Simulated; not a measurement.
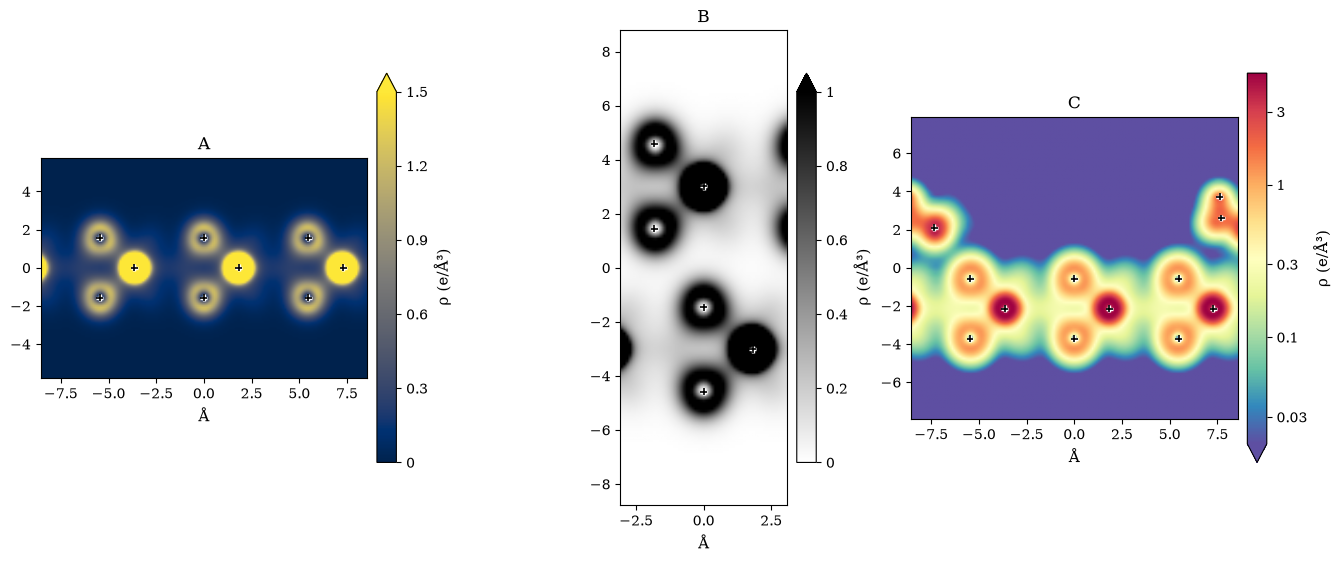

The valence charge density (pseudo) of 3 systems, each on a plane through atoms (crosses mark nuclei in the plane).

Theory: DFT PBE+D3(BJ), scalar-relativistic, plane waves, PAW.

System 1: WS2 (slab), the (110) plane of the calculation cell, a cut from vacuum to vacuum. 

System 2: MoS2 (slab), the (110) plane of the calculation cell, a cut from vacuum to vacuum. Computed without spin polarisation.

```cif
data_structure
_symmetry_space_group_name_H-M 'P 1'
_symmetry_Int_Tables_number 1
_cell_length_a 3.1529
_cell_length_b 3.1529
_cell_length_c 26.1238
_cell_angle_alpha 90.000
_cell_angle_beta 90.000
_cell_angle_gamma 120.000
_cell_volume 224.91
loop_
_atom_site_label
_atom_site_type_symbol
_atom_site_fract_x
_atom_site_fract_y
_atom_site_fract_z
_atom_site_occupancy
S1 S 0.33333 0.66667 0.32537 1
Mo1 Mo 0.66667 0.33333 0.38526 1
S2 S 0.33333 0.66667 0.44508 1
S3 S 0.00000 0.00000 0.55620 1
Mo2 Mo 0.33333 0.66667 0.61611 1
S4 S 0.00000 0.00000 0.67614 1
```

System 3: H7W9C2S18N (slab), the (110) plane of the calculation cell, a cut from vacuum to vacuum. 

```
CELL_PARAMETERS angstrom
9.47161 0.00000 0.00000
-4.73580 8.20265 0.00000
0.00000 0.00000 22.71177
ATOMIC_POSITIONS crystal
S 0.44444 0.22222 0.35224
S 0.44444 0.55556 0.35224
S 0.44444 0.88889 0.35224
S 0.77778 0.22222 0.35224
S 0.77778 0.55556 0.35224
S 0.77778 0.88889 0.35224
S 0.11111 0.22222 0.35224
S 0.11111 0.55556 0.35224
S 0.11111 0.88889 0.35224
W 0.22222 0.11111 0.42152
W 0.22221 0.44440 0.42157
W 0.22207 0.77774 0.42183
W 0.55555 0.11114 0.42169
W 0.55552 0.44440 0.42157
W 0.55555 0.77777 0.42167
W 0.88893 0.11114 0.42169
W 0.88894 0.44455 0.42175
W 0.88902 0.77775 0.42184
S 0.44427 0.22219 0.49110
S 0.44439 0.55545 0.49110
S 0.44459 0.88895 0.49112
S 0.77780 0.22228 0.49116
S 0.77742 0.55525 0.49105
S 0.77769 0.88895 0.49112
S 0.11126 0.22219 0.49110
S 0.11116 0.55524 0.49103
S 0.11140 0.88942 0.49106
C 0.17356 0.75466 0.63095
N 0.00790 0.68136 0.60843
C 0.91884 0.75832 0.63078
H 0.18114 0.75785 0.67970
H 0.24422 0.88103 0.61498
H 0.23232 0.68809 0.61408
H 0.94555 0.55931 0.61681
H 0.91377 0.76116 0.67952
H 0.79374 0.69481 0.61360
H 0.97783 0.88505 0.61499
```

Match each panel to its system.

Answer. Panel A is system 1, WS2: the plane holds S and W. W–S (2.41 Å): the density is about 0.63 e/Å³ at the midpoint. Panel B is system 2, MoS2: the plane holds S and Mo. Mo–S (2.40 Å): ρ at the midpoint is about 0.61 e/Å³. Panel C is system 3, H7W9C2S18N: the plane holds S, W, N, C and H. C–H (1.11 Å): ρ at the midpoint is about 1.9 e/Å³.

Wall time of the runs: PBE+D3(BJ) relaxation (6 atoms), 12 s on 2 threads of Arm Neoverse V1; PBE+D3(BJ) single point (2 runs, 27 to 37 atoms), 21 to 31 s each on 4 threads of Intel Xeon Platinum 8259CL (Skylake/Cascade Lake). Launch command of the longest: `dft run input.yaml --threads 4 --pin off --max-ram 10240MiB --backend cpu --events-out ev --progress --plain --runs-dir out`. Each time covers all that its run computed. The hosts were shared with other jobs. The program was a development build.
